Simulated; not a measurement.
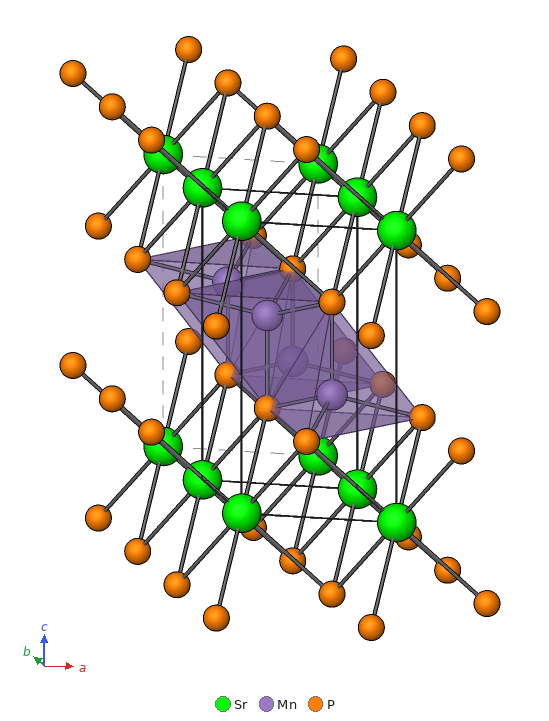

Polyhedral representation of a periodic structure, projected from a general direction. The solid box is one conventional unit cell, and 1×2×1 cells are shown. A few atoms beyond the faces are included.

Sticks mark Mn–P up to 2.85 Å, P–Sr up to 3.84 Å (cut-off distances).

The composition is SrMn$_{2}$P$_{2}$.

Q: Which known structure type is this?

A: CaAl₂Si₂ type.

Q: Describe the environment of the Sr atoms.

A: Six P in a distorted octahedral arrangement. Some metal-metal contacts may not be counted.

Q: Describe the environment of the Mn atoms.

A: Four P in a tetrahedral arrangement. Some metal-metal contacts may not be counted.

Q: What extended units do the bonds make?

A: With all bonds counted the structure is a three-dimensional framework. Leaving out the bonds to Sr, what remains is MnP layers parallel to (001).

Q: Describe the polyhedral units and how they are joined.

A: The polyhedra are MnP4 tetrahedra; they share corners and edges.

The structure comes from a structure listed in the Materials Project. Earlier steps of the study may have refined or changed the cell and positions. It was the input of a calculation with the program.

At this level of theory the cell isn't at rest (compressed, at 20 GPa and forces up to 2.9 eV/Å), so its distances can differ from those at equilibrium, the more so the softer the solid.

Cost: the HSE06 single point behind this (5 atoms in its input) took 23 min of wall time on 2 threads of Arm Neoverse V2, with a peak memory of 2.8 GiB. Command: `dft run input.yaml --threads 2 --pin off --max-ram 5120MiB --backend cpu --events-out ev --progress --plain --runs-dir out`. The host was shared, so the time is rough. The program was a development build.
